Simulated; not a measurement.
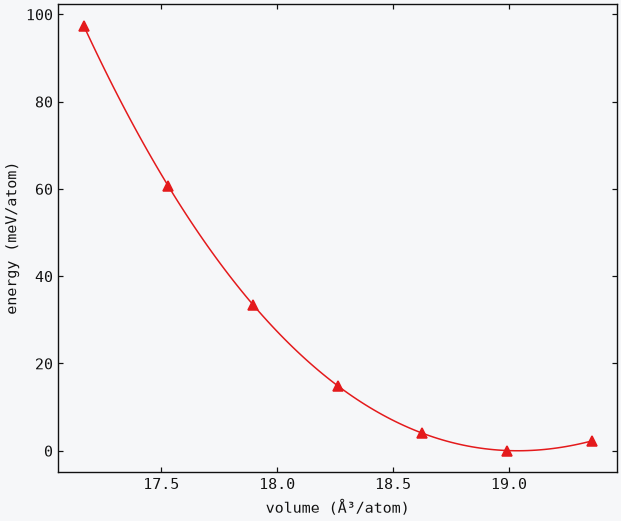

The picture above shows the energy against volume for PtS₂, space group P-3m1 (No. 164).

Structure:
```xyz
3
Lattice="3.5432 0.0000 0.0000 -1.7716 3.0685 0.0000 0.0000 0.0000 5.0388" Properties=species:S:1:pos:R:3 pbc="T T T"
Pt    0.0000    0.0000    0.0000
S     1.7716    1.0228    3.8950
S     0.0000    2.0457    1.1438
```

Method: plane-wave DFT, no spin polarisation; energies at scaled volumes of the given cell, shape and fractions fixed, counted from the fit's minimum, third-order Birch-Murnaghan fit. Level: PBEsol.

k mesh 9×9×5; occupations Fermi–Dirac; smearing width 0.05 eV; potentials built-in PAW; wave cutoff 420 eV; density cutoff 1680 eV.

From this curve and the settings, what does the calculation give for the pressure at the same points?

The pressure falls from 18.41 GPa at volume 17.17 Å³/atom to −2.22 GPa at 19.36 Å³/atom, and changes sign near 19.04 Å³/atom.

```json
{"volume (Å³/atom)": "17.17", "pressure (GPa)": "18.41"}
{"volume (Å³/atom)": "17.53", "pressure (GPa)": "13.95"}
{"volume (Å³/atom)": "17.90", "pressure (GPa)": "9.96"}
{"volume (Å³/atom)": "18.26", "pressure (GPa)": "6.39"}
{"volume (Å³/atom)": "18.63", "pressure (GPa)": "3.20"}
{"volume (Å³/atom)": "18.99", "pressure (GPa)": "0.34"}
{"volume (Å³/atom)": "19.36", "pressure (GPa)": "-2.22"}
```

Keep in mind: spin-orbit coupling left out, heavy elements; the atomic fractions, and in a volume scan the shape, are frozen while scaling, which makes layered, chain and framework solids too stiff.

Run time: a run of the PBEsol equation of state behind this (3 atoms in its input) took 23 s (wall time) on one thread of Intel Xeon at 2.3 GHz. The host was shared, so the time is rough. The program was a development build.
